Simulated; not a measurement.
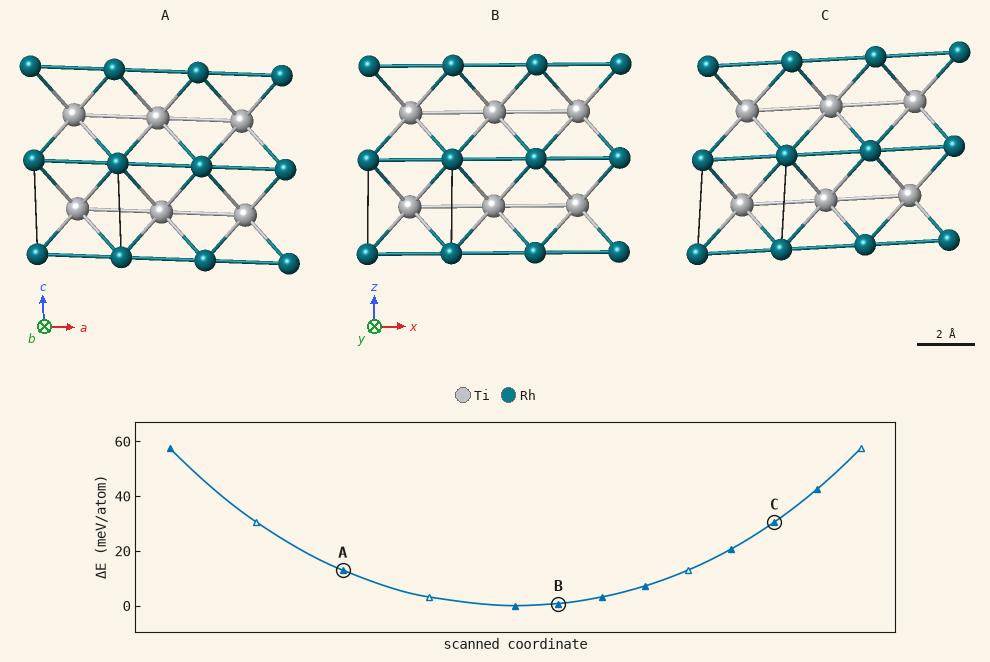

A scan of solid TiRh (P4/mmm) along one coordinate. x, y and z are the Cartesian axes of the input. Hollow markers are points alike by symmetry, not computed again. A ball-and-stick model of the cell of the calculation, repeated 3 × 2 × 2 with one cell outlined, seen along the b axis.

Theory: DFT PBEsol, scalar-relativistic, plane waves, PAW. (plane-wave cutoff 420 eV; k-point mesh 16 × 16 × 14; occupations gaussian; smearing width 0.15 eV; no spin polarisation). Energies (free energies at the smearing named) are counted from the cell as listed in its source, which wasn't relaxed.

**What is being scanned?**

The cell is strained in shear in the xz plane, with the atoms kept at their fractional coordinates. In the frames the strain is −0.075 (A), 0.0187 (B), 0.1125 (C). The lowest computed point lies at the strain 0.00 (0.0 meV/atom). The unrelaxed reference is under a pressure of −6.7 GPa. The distortion takes the space group from P4/mmm to P2/m. At the strain −0.15 the cell of the drawing goes a 2.988 → 2.996 Å, c 3.350 → 3.359 Å, β 90.0° → 98.6°.

Cost: 9 of the runs behind this (PBEsol single point; inputs of 2 atoms) needed 13 to 32 s of wall time each (median 24 s), on one thread of Arm Neoverse V1. Launch command: `dft run input.yaml --threads 1 --pin off --max-ram 2560MiB --backend cpu --events-out ev --progress --plain --runs-dir out`. The hosts were shared, so the times are rough. The program was a development build.
